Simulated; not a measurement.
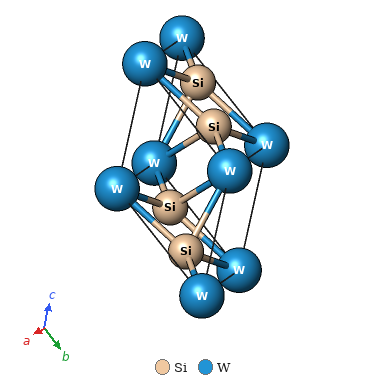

System: Si₂W, space group I4/mmm (No. 139). The picture shows the cell.

Starting cell:
```yaml
crystal:
  lattice:
    - [-1.61450, 1.61450, 3.93341]
    - [1.61450, -1.61450, 3.93341]
    - [1.61450, 1.61450, -3.93341]
  atoms:
    - { symbol: Si, position: [0.33457, 0.33457, 0.00000] }
    - { symbol: Si, position: [0.66543, 0.66543, 0.00000] }
    - { symbol: W, position: [0.00000, 0.00000, 0.00000] }
```

How it was computed, with an electronic-structure code: homogeneous strain of a crystal along one Voigt pattern with engineering shear, fractional coordinates fixed, by plane-wave density functional theory with PAW datasets, free energies less that of the undisturbed cell, pressure positive in compression; scalar-relativistic. Level: PBE, no spin polarisation.

| setting | value |
| --- | --- |
| wave cutoff | 420 eV |
| k mesh | 20×20×20 |
| occupations | Gaussian |
| smearing width | 0.15 eV |
| k shift | (0, 0, 0) (mesh steps) |
| start | relaxed |
| strain pattern | (1, 1, 0, 0, 0, 0) (xx yy zz yz xz xy with engineering shear) |

Describe the result: the energy change, tensile stress summed over the strain pattern and pressure against strain. The strain takes the values −0.1500, −0.0750, 0.0000, 0.0375, 0.1125, 0.1500.

The energy rises on both sides of the starting structure, which is therefore the lowest of these points. The energy change is 1543 meV/atom at strain −0.1500 and 681 meV/atom at 0.1500; the lowest computed point is at strain 0.0000 (0 meV/atom). The tensile stress summed over the strain pattern rises from −338 GPa at strain −0.1500 to 73 GPa at 0.1500, and changes sign near 0.000. The pressure falls from 141 GPa at strain −0.1500 to −29 GPa at 0.1500, and changes sign near 0.000.

```
 strain  energy change (meV/atom)  tensile stress summed over the strain pattern (GPa)  pressure (GPa)
-0.1500                      1543                                                 -338             141
-0.0750                       317                                                 -118              47
 0.0000                         0                                                    0               0
 0.0375                        58                                                   33             -13
 0.1125                       426                                                   67             -26
 0.1500                       681                                                   73             -29
```

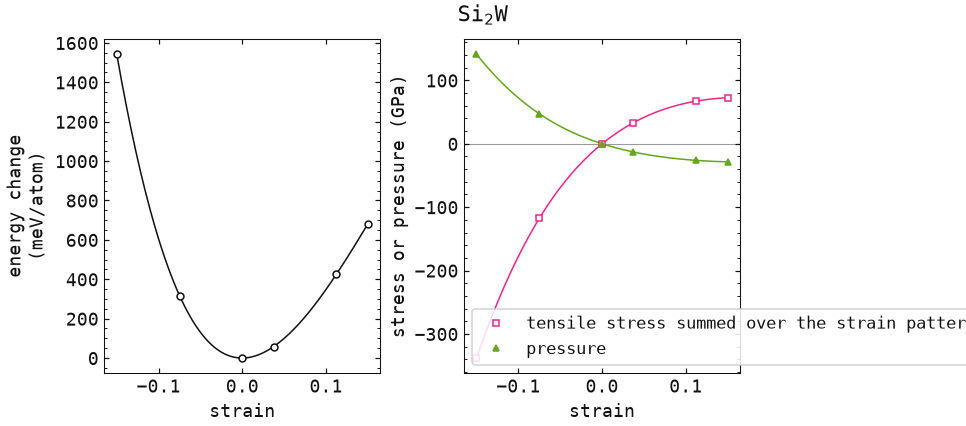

Cost: 6 of the runs behind this (PBE single point; inputs of 3 atoms) took 8.1 to 23 s of wall time each (median 15 s), on one thread of Intel Xeon 6975P-C (Granite Rapids). Launch command: `dft run input.yaml --threads 1 --pin off --max-ram 2560MiB --backend cpu --events-out ev --progress --plain --runs-dir out`. The hosts were shared, and the program was a development build.
